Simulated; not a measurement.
**Energy of C along an even scaling of the cell**

System: C (C222₁, 4 atoms in the cell).
Method: DFT LDA, scalar-relativistic, plane waves, PAW, PAW set soft_1, no spin polarisation.

The 6 runs differ only in the geometry, by an even scaling of the cell at fixed fractional positions. The structure derives from an entry of the Crystallography Open Database.

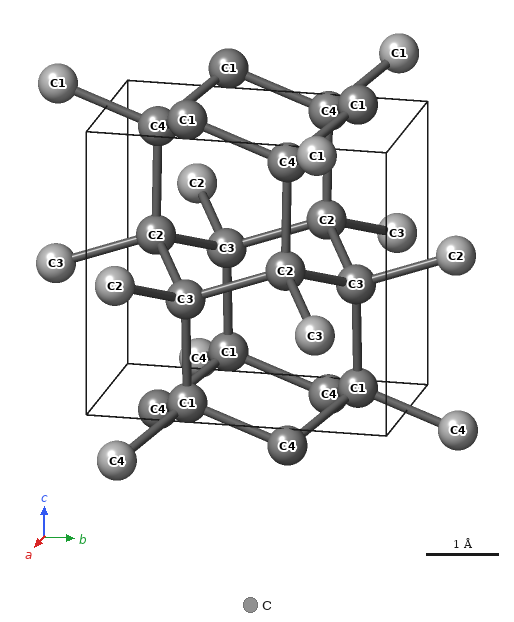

Figure 1. The structure of run 4 (ball-and-stick view of the cell 2 times as large as that of the calculation, set on its symmetry axes, seen at an oblique angle; neighbours outside the cell are drawn fainter; atoms are numbered from 1 in the order of the input).

### Input of run 4
```yaml
crystal:
  lattice:
    - [2.5037162035, 0.0, 0.0]
    - [-1.2518581017, 2.1682818361, 0.0]
    - [0.0, 0.0, 4.1702396594]
  atoms:
    - { symbol: C, position: [0.3091700516, 0.6666666667, 0.0628256308] }
    - { symbol: C, position: [0.6908299484, 0.3333333333, 0.5628256308] }
    - { symbol: C, position: [0.3574966151, 0.6666666667, 0.4371743692] }
    - { symbol: C, position: [0.6425033849, 0.3333333333, 0.9371743692] }
basis:
  ecutwfc: 520.0
kpoints:
  mp_grid: { grid: [12, 12, 6] }
hamiltonian:
  xc: lda
  pseudopotentials: { kind: paw, paw: { folder: soft_1 } }
scf:
  occupations: { method: gaussian, width: 0.05 }
output:
  forces: true
  stress: true
  eigenvalues: true
```

Command:
```bash
dft run input.yaml --threads 1 --pin off --max-ram 2048MiB --backend cpu --events-out ev --progress --plain --runs-dir out
```

Run 3 differs from it as follows:
```diff
-    - [2.5037162035, 0.0, 0.0]
-    - [-1.2518581017, 2.1682818361, 0.0]
-    - [0.0, 0.0, 4.1702396594]
+    - [2.4831064202, 0.0, 0.0]
+    - [-1.2415532101, 2.1504332402, 0.0]
+    - [0.0, 0.0, 4.1359115932]
```

### Results, with one run withheld

```tsv
run	volume per atom (Å³)	free energy per atom, from the lowest run given (meV)	pressure (GPa)	gap on the mesh (eV)
1	5.249	15.85	25.68	2.83
2	5.385	0.00	12.02	2.92
3	5.521	?	?	?
4	5.660	0.14	−11.28	3.08
5	5.802	14.78	−21.40	3.15
6	5.946	38.03	−30.41	3.22
```

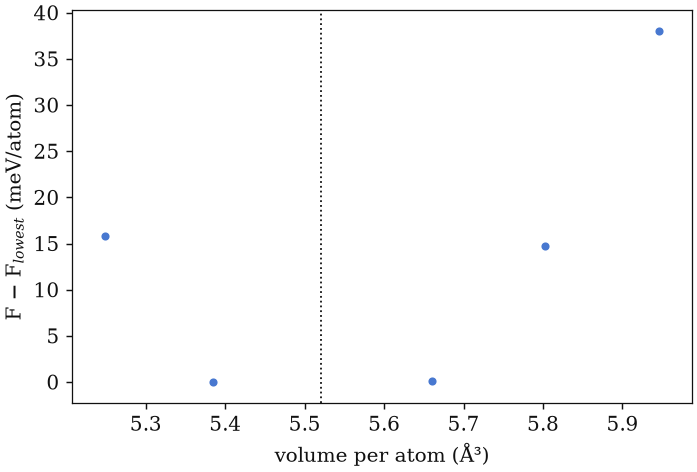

Figure 2. Free energy per atom of the runs given; the dotted line marks run 3.

What should run 3 give?

A cubic polynomial in V^(−2/3) (the Birch–Murnaghan form), fitted to the 5 runs given, misses them by at most 0.04 meV per atom. With x = V^(−2/3) − 0.31717 Å⁻², it reads F = −3.2578 − 1082.4 x + 1.7736e+05 x² − 71173 x³ (meV per atom). At run 3 it gives −4.91 meV per atom, and the run itself gives −4.93. The slope of the fit gives a pressure −dF/dV of −0.22 GPa there, and the run prints −0.21 GPa. The fit has its minimum at 5.518 Å³ per atom, where V d²F/dV² gives 468 GPa. Cell shape and fractional positions are held, so this is the stiffness under even scaling; the relaxed bulk modulus wasn't computed. The gap on the mesh goes, without turning, from 2.83 eV in run 1 to 3.22 eV in run 6; run 3 has 3.00 eV. These are gaps of this functional on this mesh, which can miss the band edges; they aren't the measured gap.

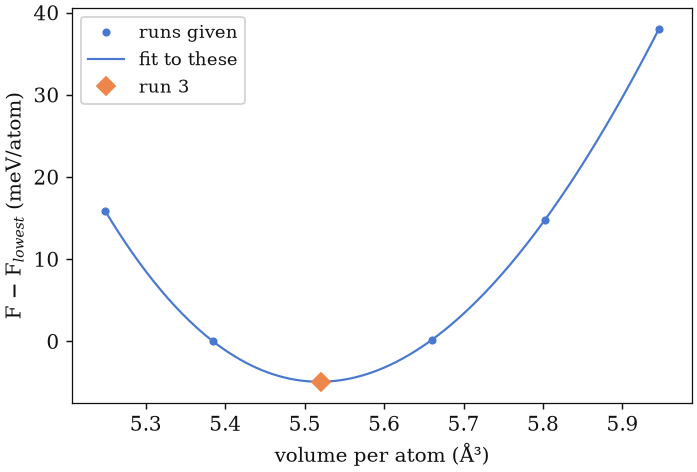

Figure 3. The fit and the withheld run.

### Output, shortened to warnings, some set-up lines, iterations and results (run 3)
```
Warning: [file] the record states the generating functional pbe (its physics header spells it `PBE`), which answers neither for hamiltonian.xc's functional nor for the lda family's — results may be inconsistent (PPs are generated against a specific XC)
Basis set: ecut = 520 eV, 585 PW (Γ)
Symmetry: 4 space group operations
k-points: 172 of 864 (time reversal used)
Initial density: superposition of atomic densities (chi_scale 0.1, normalization cell)
[...]
SCF iter   1: F=—  HF=-973.245008 eV  |F-HF|=—  |Δ(HF+E_count)|=         —  Δρ=1.46e-1  dr2=3.34e0  ethr=3.10e-3  ⟨swp⟩=5.5  Hψ=11370  notcnv=0
SCF iter   2: F=—  HF=-971.952989 eV  |F-HF|=—  |Δ(HF+E_count)|=    1.29e0  Δρ=5.50e-2  dr2=4.17e-1  ethr=3.10e-3  ⟨swp⟩=2.1  Hψ=5448  notcnv=0
SCF iter   3: F=—  HF=-971.800064 eV  |F-HF|=—  |Δ(HF+E_count)|=   1.53e-1  Δρ=5.78e-3  dr2=2.18e-3  ethr=2.60e-3  ⟨swp⟩=2.6  Hψ=4097  notcnv=0
SCF iter   4: F=—  HF=-971.800201 eV  |F-HF|=—  |Δ(HF+E_count)|=   1.37e-4  Δρ=1.14e-4  dr2=6.28e-7  ethr=1.36e-5  ⟨swp⟩=1.9  Hψ=2735  notcnv=0
SCF iter   5: F=—  HF=-971.800205 eV  |F-HF|=—  |Δ(HF+E_count)|=   4.17e-6  Δρ=3.91e-5  dr2=7.48e-8  ethr=6.25e-10  ⟨swp⟩=7.2  Hψ=11490  notcnv=0
SCF iter   6: F=-971.800205 eV  HF=-971.800205 eV  |F-HF|=4.92e-10  |Δ(HF+E_count)|=   2.36e-9  Δρ=4.37e-6  dr2=1.36e-9  ethr=4.67e-10  ⟨swp⟩=2.7  Hψ=6577  notcnv=0
SCF 1 converged in 6 iterations: F = -971.800205 eV  dr2 = 1.36e-9
SCF converged after 6 iterations
Free energy (F): -971.800205 eV
Harris-Foulkes:  -971.800205 eV  (|F-HF|=4.92e-10)
Internal energy: -971.800205 eV  (E = F + TS)
E sigma→0 (E₀):  -971.800205 eV
Fermi energy:    15.348477 eV
--- Per-component energies (eV) ---
  E_band       = 72.306181
  E_kinetic    = 362.598373
  E_local      = -221.145647  (includes V_loc(G=0)·N_el)
  E_nonlocal   = 96.296163
  E_hartree    = 52.344329
  E_xc         = -190.287562
  E_vxc        = -235.681413  (∫ρ·V_xc dr)
  E_paw        = -370.254150  (= ΣΔE_a)
  E_vpaw       = -34.449873  (= ΣTr[D̂ρ^β])
  E_aug_tail   = 0.000004  (compensation charges beyond the density's cutoff)
  E_ewald      = -701.603044
  E_core_change = 0.251330  (= ΣΔE_core)
  E_smearing   = -0.000000  (= −TS)
  E_closure    = 0.000000  (closes the sum)
  Σ components = -971.800205   (vs F -971.800205, Δ=0.00e0)
--- Forces (eV/Å), atoms counted from 1 ---
  atom   1  C      0.75177752     0.01834603     0.00412980
  atom   2  C     -0.75177752    -0.01834603     0.00412980
  atom   3  C     -0.75177752     0.01834603    -0.00412980
  atom   4  C      0.75177752    -0.01834603    -0.00412980
  max |Σ_I F_I| component: 2.22e-16 eV/Å
--- Stress (GPa, compression-positive) ---
       -0.854667      -0.000000       0.000000
       -0.000000       0.442960      -0.000000
        0.000000      -0.000000      -0.216322
  P = ⅓ Tr σ = -0.2093 GPa (-2.093 kbar)
```

The program warns: the PAW datasets were made with another functional.

Timing: 6 timed runs behind this (LDA single point; inputs of 4 atoms) needed 6.2 to 7.1 s of wall time each (median 6.6 s), on one thread of Arm Neoverse V1. The hosts were shared, so the times are rough. The program was a development build.
